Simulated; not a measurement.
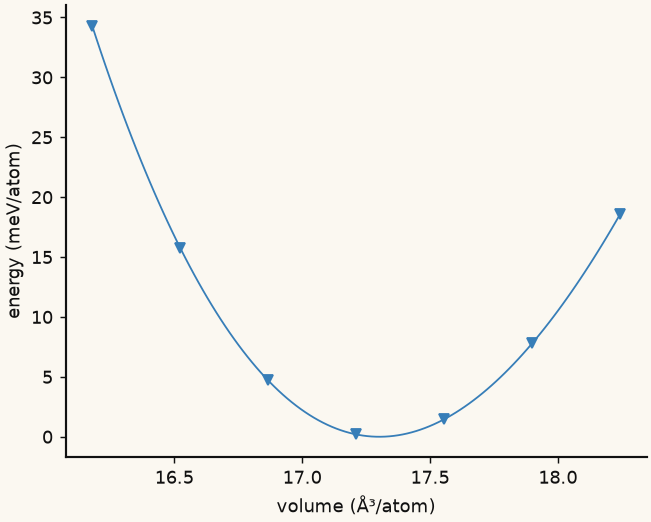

Plotted: energy against volume for Ga₂Pt, space group Fm-3m (No. 225).

Starting cell:
```cif
data_structure
_symmetry_space_group_name_H-M 'P 1'
_symmetry_Int_Tables_number 1
_cell_length_a 4.1797
_cell_length_b 4.1797
_cell_length_c 4.1797
_cell_angle_alpha 60.000
_cell_angle_beta 60.000
_cell_angle_gamma 60.000
_cell_volume 51.63
loop_
_atom_site_label
_atom_site_type_symbol
_atom_site_fract_x
_atom_site_fract_y
_atom_site_fract_z
_atom_site_occupancy
Pt1 Pt 0.00000 0.00000 0.00000 1
Ga1 Ga 0.75000 0.75000 0.75000 1
Ga2 Ga 0.25000 0.25000 0.25000 1
```

Calculation: all-electron LAPW DFT, no spin polarisation; energies at scaled volumes of the given cell, shape and fractions fixed, counted from the fit's minimum, third-order Birch-Murnaghan fit. Level: PBEsol.

k mesh 8×8×8; occupations Fermi–Dirac; smearing width 0.05 eV; potentials all electron LAPW, scalar relativistic; program settings basis error eV/atom 0.001.

From this curve and the settings, what does the calculation give for the pressure at the same points?

The pressure falls from 10.51 GPa at volume 16.18 Å³/atom to −5.96 GPa at 18.24 Å³/atom, and changes sign near 17.31 Å³/atom.

| volume (Å³/atom) | pressure (GPa) |
| --- | --- |
| 16.18 | 10.51 |
| 16.52 | 6.83 |
| 16.87 | 3.57 |
| 17.21 | 0.70 |
| 17.55 | −1.82 |
| 17.90 | −4.03 |
| 18.24 | −5.96 |

Caveats: spin-orbit coupling left out, heavy elements.

Time and hardware: the PBEsol equation of state behind this (3 atoms in its input) needed 70 s (wall time) on 2 threads of Arm Neoverse V2. The host was shared, so the time is rough. The program was a development build.
